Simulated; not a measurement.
Consider HfPRu.

Space group P-62m; the calculation finds a residual pressure of about 4 GPa at this fixed cell. The cell comes from a database of computed structures, not from a measurement.

```yaml
crystal:
  lattice:
    - [6.39821, 0.00000, 0.00000]
    - [-3.19910, 5.54101, 0.00000]
    - [0.00000, 0.00000, 3.76749]
  atoms:
    - { symbol: Hf, position: [0.00000, 0.58351, 0.50000] }
    - { symbol: Hf, position: [0.41649, 0.41649, 0.50000] }
    - { symbol: Hf, position: [0.58351, 0.00000, 0.50000] }
    - { symbol: P, position: [0.66667, 0.33333, 0.00000] }
    - { symbol: P, position: [0.33333, 0.66667, 0.00000] }
    - { symbol: P, position: [0.00000, 0.00000, 0.50000] }
    - { symbol: Ru, position: [0.24640, 0.00000, 0.00000] }
    - { symbol: Ru, position: [0.75360, 0.75360, 0.00000] }
    - { symbol: Ru, position: [0.00000, 0.24640, 0.00000] }
```

Theory: DFT PBE, scalar-relativistic, plane waves, PAW.

Which states lie at the band edges, or at the Fermi level if it is a metal?

Answer. The calculation finds no gap at the Fermi level.
The states at the Fermi level: Ru 4d (45 %), Hf 5d (40 %) and P 3p (10 %) by Löwdin projection on a minimal orbital set; in space Ru about 50 %, Hf about 30 % and P about 20 %.

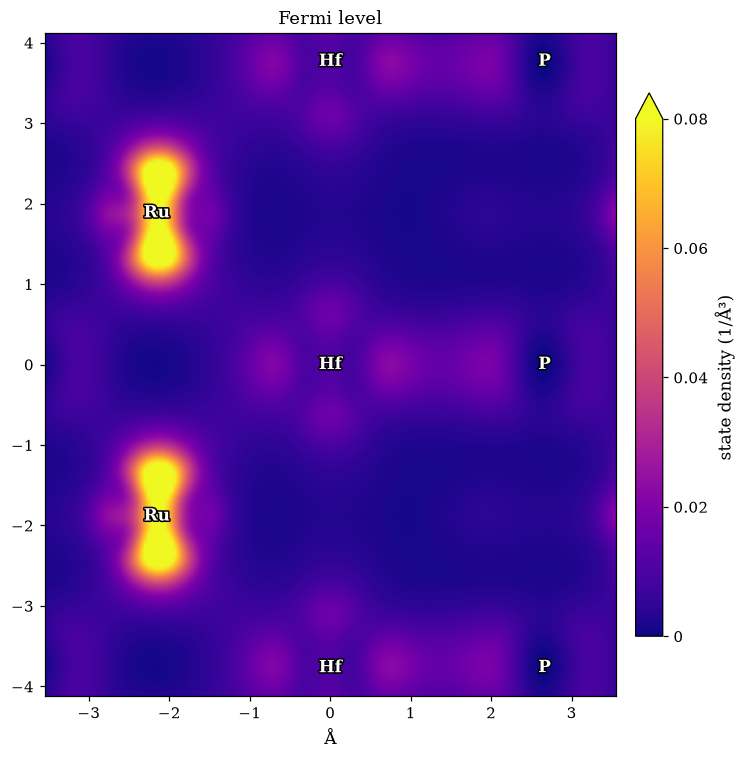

Computed densities of these states (window −0.25 to +0.25 eV about the Fermi level) on the (010) plane of the conventional cell.

In a PAW calculation such maps are meaningful between the atoms, not at the nuclei.

Timing: of two timed runs behind this (inputs of 9 atoms), the shorter needed 93 s of wall time and the longer 1.9 min, on 2 threads of Arm Neoverse N1. Launch command: `dft run input.yaml --threads 2 --pin off --max-ram 4096MiB --backend cpu --events-out ev --progress --plain --runs-dir out`. The hosts were shared with other jobs. The program was a development build.
